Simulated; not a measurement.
# Single-point calculation of Mn3AlC

System: Mn3AlC (5 atoms in the cell).
Method: DFT PBE, scalar-relativistic, plane waves, PAW, spin-polarised.

The structure derives from a Materials Project entry. It belongs to a series of runs on one base structure; here: input drawn at random. Figures and captions count atoms from 1; the log counts them from 0 in places.

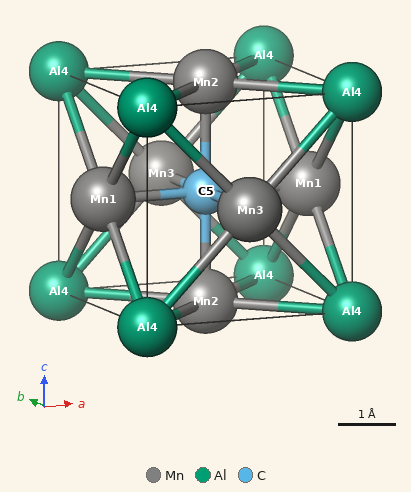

The structure (ball-and-stick view of the cell of the calculation, seen slightly off an axis; atoms are numbered from 1 in the order of the input).

Summary:

```json
{"quantity": "outcome", "value": "converged"}
{"quantity": "space group (tolerance 0.01 Å)", "value": "Pm-3m (221)"}
{"quantity": "electrons treated", "value": "52"}
{"quantity": "free energy", "value": "−12485.4966 eV"}
{"quantity": "Fermi energy", "value": "13.630 eV"}
{"quantity": "gap on the k-point mesh", "value": "none (metallic)"}
{"quantity": "net moment of the cell", "value": "6.00 μB"}
{"quantity": "integrated absolute moment", "value": "6.93 μB"}
{"quantity": "pressure", "value": "−15.38 GPa"}
{"quantity": "largest force (length of the vector)", "value": "under 0.001 eV/Å"}
{"quantity": "hardware", "value": "1 thread of an x86-64 CPU, shared host"}
{"quantity": "wall time", "value": "12 s"}
{"quantity": "peak memory", "value": "0.44 GiB"}
```

Notes:

The cell is under a tension of 15.4 GPa at this level, so it is not at its volume of zero pressure.

The input:
```yaml
crystal:
  lattice:
    - [3.96074753, 0.0, 0.0]
    - [0.0, 3.96074753, 0.0]
    - [0.0, 0.0, 3.96074753]
  atoms:
    - { symbol: Mn, position: [0.0, 0.5, 0.5], spin: 2.07 }
    - { symbol: Mn, position: [0.5, 0.5, 0.0], spin: 2.07 }
    - { symbol: Mn, position: [0.5, 0.0, 0.5], spin: 2.07 }
    - { symbol: Al, position: [0.0, 0.0, 0.0], spin: -0.16 }
    - { symbol: C, position: [0.5, 0.5, 0.5], spin: -0.2 }
basis:
  ecutwfc: 420
  ecutrho_ratio: 10
kpoints:
  mp_grid: { grid: [4, 4, 4] }
hamiltonian:
  xc: pbe
scf:
  occupations: { method: gaussian, width: 0.1 }
  lower_state_search: "off"
output:
  forces: true
  stress: true
  eigenvalues: true
  populations: true
magnetization:
  spin_polarized: true
```

Launched with:
```bash
dft run input.yaml --threads 1 --pin off --max-ram 1331MiB --backend cpu --events-out ev --progress --plain --runs-dir out
```

What the program printed:
```
Engine: dft, x86_64-unknown-linux-gnu
Pseudopotentials: kind: paw
Pseudopotential: Mn, paw, valence charge 15, recommended cutoff 420 eV (normal), Mn.paw
Pseudopotential: Al, paw, valence charge 3, recommended cutoff 420 eV (normal), Al.paw
Pseudopotential: C, paw, valence charge 4, recommended cutoff 420 eV (normal), C.paw
Functional definition: PBE
  parameter kappa = 0.804
  parameter beta = 0.06672455060314922
  exchange = pbe_x(kappa = kappa, mu = beta*pi^2/3)
  correlation = pbe_c(beta = beta)
Crystal: 5 atoms, lattice volume = 62.134 Å³
Basis set: ecut = 420 eV, 1213 PW (Γ), exchange–correlation on 90×90×90 points (8 copies of the dense FFT grid, shifted against one another)
Bands: 36, of which v1, the nominal top of the filled ones, is band 26 counted from 1 (25 counted from 0)
Symmetry: 48 space group operations
Space group: Pm-3m (ITA 221), of the structure as read, at distance tolerance 4.0e-5 Å
Magnetic group: BNS 221.92 (UNI 1594), of the structure as read, at distance tolerance 4.0e-5 Å
k-points: 10 of 64
Non-local potential: Mn, projectors of the file, l = 0: 3, l = 1: 2, l = 2: 3, l = 3: 1
Non-local potential: Al, projectors of the file, l = 0: 2, l = 1: 2, l = 2: 1
Non-local potential: C, projectors of the file, l = 0: 2, l = 1: 2, l = 2: 1
PAW form: soft (Blöchl's): semilocal exchange-correlation on the pseudo side does not see the compensation charge
PAW one-centre angular grid: Mn, 590 points (default); XC on 64 Gauss nodes
PAW one-centre angular grid: Al, 110 points (default); XC on 64 Gauss nodes
PAW one-centre angular grid: C, 110 points (default); XC on 64 Gauss nodes
Initial density: superposition of atomic densities (chi_scale 0.1, normalization cell, long waves kept (reshape's long-wave potential 0.01 eV rms))
Starting moments: Σ|m| = 6.57 μB on 5 of 5 sites
Initial wavefunctions: pseudopotential atomic-orbital guess
Functional: x = pbe(κ = 0.804, μ = 0.2195149727645171), c = pbe(β = 0.06672455060314922)
SCF iter   1: F=—  HF=-12485.960273 eV  |F-HF|=—  |Δ(HF+E_count)|=         —  Δρ=3.74e-2 (↑3.74e-2 ↓2.64e-2)  dr2=3.07e0  dr2_m=2.44e-1  M=5.754 μB ∫|m|=6.291 μB  β_m=0.30  ethr=3.10e-3  ⟨swp⟩=5.2  Hψ=2426  notcnv=0
preconditioner: auto → Kerker (q_TF=auto, 2.649 Å⁻¹)  [metal: Δε(μ)=0.021 eV  Ē_g=6.212 eV  σ=0.100 eV  W_gap=0.12  n_scr=18 (ndim 8)  ℏωp=24.9 eV  f_vac=0.000  D(μ)=7.35/eV (n_scr^D=92)]
spin=Collinear: Kerker preconditioning applied to the charge; magnetization (m = ρ↑ − ρ↓) channel mixes plain (no charge-response kernel on spin).
SCF iter   2: F=—  HF=-12485.744937 eV  |F-HF|=—  |Δ(HF+E_count)|=   2.15e-1  Δρ=2.49e-2 (↑2.49e-2 ↓1.92e-2)  dr2=1.53e0  dr2_m=1.40e-1  M=5.720 μB ∫|m|=6.320 μB  β_m=1.00  ethr=3.10e-3  ⟨swp⟩=2.0  Hψ=1017  notcnv=0  defer=44
SCF iter   3: F=—  HF=-12485.467014 eV  |F-HF|=—  |Δ(HF+E_count)|=   2.78e-1  Δρ=8.04e-3 (↑7.77e-3 ↓8.04e-3)  dr2=1.67e-1  dr2_m=9.12e-3  M=5.770 μB ∫|m|=6.528 μB  β_m=1.00  ethr=2.94e-3  ⟨swp⟩=2.2  Hψ=1112  notcnv=0  defer=45
SCF iter   4: F=—  HF=-12485.455486 eV  |F-HF|=—  |Δ(HF+E_count)|=   1.15e-2  Δρ=5.26e-3 (↑4.95e-3 ↓5.26e-3)  dr2=6.17e-2  dr2_m=2.29e-3  M=5.810 μB ∫|m|=6.625 μB  β_m=1.00  ethr=3.21e-4  ⟨swp⟩=2.1  Hψ=1012  notcnv=0  defer=42
SCF iter   5: F=—  HF=-12485.457171 eV  |F-HF|=—  |Δ(HF+E_count)|=   1.68e-3  Δρ=2.11e-3 (↑1.15e-3 ↓2.11e-3)  dr2=2.94e-3  dr2_m=6.83e-4  M=5.825 μB ∫|m|=6.675 μB  β_m=0.30  ethr=1.19e-4  ⟨swp⟩=2.0  Hψ=1116  notcnv=0  defer=42
Mixer restart at iter 5: flushing history
spin-set hold released at iteration 5 (site moments contracting): the magnetisation degrees of freedom join the quasi-Newton model from the next iteration; the mixer history was flushed
SCF iter   6: F=—  HF=-12485.475650 eV  |F-HF|=—  |Δ(HF+E_count)|=   1.85e-2  Δρ=2.03e-3 (↑1.42e-3 ↓2.03e-3)  dr2=1.22e-3  dr2_m=1.35e-3  M=5.845 μB ∫|m|=6.704 μB  β_m=0.65  ethr=5.65e-6  ⟨swp⟩=1.4  Hψ=755  notcnv=0  defer=42
SCF iter   7: F=—  HF=-12485.495788 eV  |F-HF|=—  |Δ(HF+E_count)|=   2.01e-2  Δρ=1.84e-3 (↑1.09e-3 ↓1.84e-3)  dr2=3.82e-4  dr2_m=1.17e-3  M=5.908 μB ∫|m|=6.801 μB  β_m=0.82  ethr=2.34e-6  ⟨swp⟩=2.1  Hψ=1286  notcnv=0  defer=42
SCF iter   8: F=—  HF=-12485.496769 eV  |F-HF|=—  |Δ(HF+E_count)|=   9.81e-4  Δρ=2.89e-3 (↑2.89e-3 ↓4.86e-4)  dr2=3.43e-3  dr2_m=1.42e-3  M=5.952 μB ∫|m|=6.859 μB  β_m=0.84  ethr=7.34e-7  ⟨swp⟩=2.3  Hψ=1223  notcnv=0  defer=42  recentre
SCF iter   9: F=—  HF=-12485.496494 eV  |F-HF|=—  |Δ(HF+E_count)|=   2.75e-4  Δρ=5.34e-4 (↑3.91e-4 ↓5.34e-4)  dr2=3.72e-5  dr2_m=1.12e-4  M=5.973 μB ∫|m|=6.892 μB  β_m=0.92  ethr=7.34e-7  ⟨swp⟩=2.4  Hψ=1283  notcnv=0  defer=42
SCF iter  10: F=—  HF=-12485.496578 eV  |F-HF|=—  |Δ(HF+E_count)|=   8.48e-5  Δρ=1.53e-4 (↑1.19e-4 ↓1.53e-4)  dr2=1.90e-5  dr2_m=5.19e-6  M=6.000 μB ∫|m|=6.928 μB  β_m=0.96  ethr=7.15e-8  ⟨swp⟩=2.1  Hψ=1115  notcnv=0  defer=42
SCF iter  11: F=—  HF=-12485.496579 eV  |F-HF|=—  |Δ(HF+E_count)|=   2.21e-7  Δρ=6.98e-5 (↑6.98e-5 ↓2.11e-5)  dr2=2.36e-6  dr2_m=6.75e-7  M=6.003 μB ∫|m|=6.931 μB  β_m=0.95  ethr=3.66e-8  ⟨swp⟩=2.2  Hψ=1028  notcnv=0  defer=42
SCF iter  12: F=—  HF=-12485.496579 eV  |F-HF|=—  |Δ(HF+E_count)|=   3.06e-8  Δρ=3.08e-5 (↑3.08e-5 ↓1.26e-5)  dr2=8.24e-7  dr2_m=6.75e-8  M=6.004 μB ∫|m|=6.932 μB  β_m=0.97  ethr=4.55e-9  ⟨swp⟩=1.5  Hψ=769  notcnv=0  defer=42
SCF iter  13: F=-12485.496578 eV  HF=-12485.496578 eV  |F-HF|=7.71e-9  |Δ(HF+E_count)|=   1.40e-7  Δρ=3.13e-6 (↑3.13e-6 ↓1.93e-6)  dr2=1.29e-8  dr2_m=6.25e-10  M=6.003 μB ∫|m|=6.932 μB  ethr=1.92e-10  ⟨swp⟩=8.6  Hψ=3191  notcnv=0
SCF 1 converged in 13 iterations: F = -12485.496578 eV  dr2 = 1.29e-8
  greatest PAW one-centre occupation: 1.000 electrons in one spin orbital (limit 2), on the Mn atom at site 2 (counted from 0), in its partial waves of l = 1
```

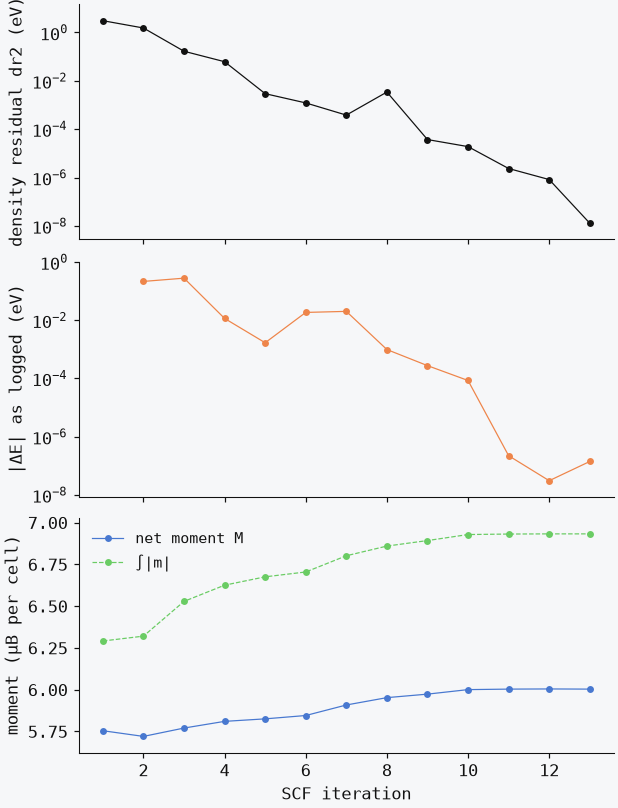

Convergence of the self-consistent field: density residual dr2, size of the energy change and magnetic moment against the SCF iteration. The residual comes down, with one marked jump up, by a factor of about 9, at step 8. The net moment goes from 5.8 to 6.0 μB per cell.

```
SCF converged after 13 iterations
Magnetization: 6.0035 μB (29.0017 up, 22.9983 down)
Absolute magnetization: 6.9319 μB (∫|ρ↑−ρ↓|, with the PAW one-centre terms)
Spin contamination: 0.1540 ħ² per cell (⟨S²⟩ above its minimum at these occupations)
Per-site moments (μB) at R_I (Å): [(1.8812795976814989, 0.8169041780625), (1.881279597681499, 0.8169041780625), (1.881279597681498, 0.8169041780625), (-0.14986064611327837, 1.1552769677752333), (-0.1830210485744932, 0.8169041780625)]
Free energy (F): -12485.496578 eV
Harris-Foulkes:  -12485.496578 eV  (|F-HF|=7.71e-9)
Internal energy: -12485.469321 eV  (E = F + TS)
E sigma→0 (E₀):  -12485.482950 eV
Entropy (-TS):   -0.027258 eV (-5.452 meV/atom)
Fermi energy:    13.630238 eV
--- Per-component energies (eV) ---
  E_band       = -725.781765
  E_kinetic    = 1025.953583
  E_local      = -6825.313878  (includes V_loc(G=0)·N_el)
  E_nonlocal   = 759.902482
  E_hartree    = 2872.342259
  E_xc         = -428.690520
  E_vxc        = -524.990798  (∫ρ·V_xc dr)
  E_paw        = -4466.138400  (= ΣΔE_a)
  E_vpaw       = -906.027851  (= ΣTr[D̂ρ^β])
  E_aug_tail   = -0.000000  (compensation charges beyond the density's cutoff)
  E_ewald      = -5423.524847
  E_smearing   = -0.027258  (= −TS)
  E_closure    = 0.000000  (closes the sum)
  Σ components = -12485.496578   (vs F -12485.496578, Δ=0.00e0)
--- Forces (eV/Å), atoms counted from 1 ---
  atom   1  Mn     0.00000000     0.00000000     0.00000000
  atom   2  Mn     0.00000000     0.00000000     0.00000000
  atom   3  Mn    -0.00000000    -0.00000000     0.00000000
  atom   4  Al     0.00000000    -0.00000000    -0.00000000
  atom   5  C      0.00000000    -0.00000000     0.00000000
  max |Σ_I F_I| component: 9.84e-29 eV/Å
--- Stress (GPa, compression-positive) ---
      -15.379228       0.000000       0.000000
        0.000000     -15.379228       0.000000
        0.000000       0.000000     -15.379228
  P = ⅓ Tr σ = -15.3792 GPa (-153.792 kbar)
--- Band table (eV; the first three rows and the last of 20) ---
  k-point 0 ↑: bands = ["-66.6731", "-66.6388", "-66.6388", "-35.4869", "-35.4869", "-35.4869", "-35.4075", "-35.4075", "-35.4075", "-35.3234", "-35.3234", "-35.3234", "0.6664", "6.1644", "10.2951", "10.2951", "10.2951", "10.3231", "10.3231", "10.5960", "10.5960", "10.5960", "12.2074", "12.2074", "12.2074", "12.5653", "12.5653", "13.3598", "13.5984", "13.5984", "13.5984", "16.5404", "16.5404", "16.5404", "16.5538", "18.8813"]
  k-point 1 ↑: bands = ["-66.6687", "-66.6432", "-66.6388", "-35.4746", "-35.4746", "-35.4666", "-35.4113", "-35.4113", "-35.4083", "-35.3453", "-35.3319", "-35.3319", "1.0301", "6.3973", "8.9456", "9.8686", "9.8686", "10.2731", "10.4362", "10.6557", "10.6557", "10.7104", "12.0426", "12.2852", "12.3181", "12.3181", "12.5710", "13.1018", "13.5989", "13.9523", "13.9523", "16.1954", "16.9715", "17.0679", "17.0679", "18.9536"]
  k-point 2 ↑: bands = ["-66.6616", "-66.6503", "-66.6388", "-35.4578", "-35.4578", "-35.4325", "-35.4189", "-35.4189", "-35.4090", "-35.3809", "-35.3411", "-35.3411", "1.4883", "6.2685", "8.9352", "9.0985", "9.6048", "9.6048", "10.5976", "10.5976", "10.6143", "11.2815", "11.8407", "11.9231", "12.3584", "12.3584", "12.4836", "12.7541", "13.5995", "14.4047", "14.4047", "16.3876", "16.9482", "17.6898", "17.6898", "19.0885"]
  k-point 9 ↓: bands = ["-64.3252", "-64.3252", "-64.3252", "-33.6316", "-33.3807", "-33.3807", "-33.0354", "-33.0354", "-33.0354", "-32.8958", "-32.8958", "-32.8958", "2.9894", "7.4981", "7.4981", "7.4981", "8.5837", "11.5841", "11.5841", "11.5841", "13.0544", "13.0544", "13.0544", "13.5349", "13.5349", "13.5349", "14.8807", "14.8807", "15.5215", "15.5215", "15.5215", "17.0215", "17.1581", "17.1581", "17.1581", "23.2102"]
--- Löwdin populations: 5 sites ---
  site symbol       q [e]    m [muB]
     0     Mn     14.4077     2.2332
     1     Mn     14.4077     2.2332
     2     Mn     14.4077     2.2332
     3     Al      3.6008    -0.3717
     4      C      4.7867    -0.2922
  spilling = 0.007488 (of n_electrons = 52.000000)
```

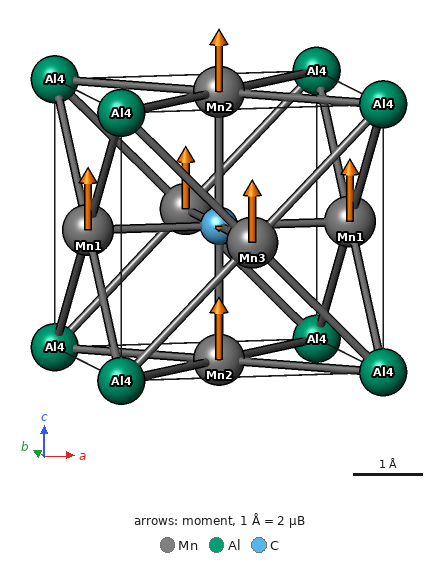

Magnetic moments of the sites as orange arrows (ball-and-stick view of the cell of the calculation, seen slightly off an axis; atoms are numbered from 1 in the order of the input); small moments hardly show. The run is collinear, so the axis drawn is arbitrary. Site moments: all 3 Mn atoms (1.88 μB); C5 (−0.18 μB); Al4 (−0.15 μB). They are counted near the atoms and needn't add up to the moment of the cell.

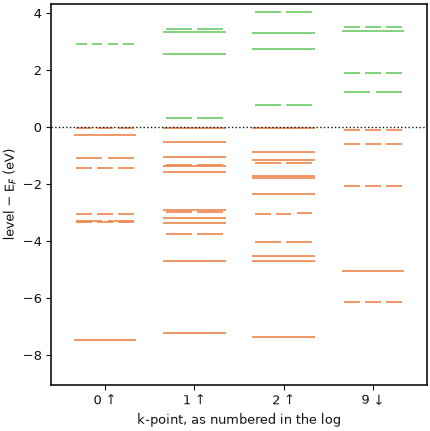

Kohn–Sham levels near the Fermi level (dotted) at the few k-points that the log prints; levels within 0.02 eV of each other stand side by side. The system is metallic on the full mesh.
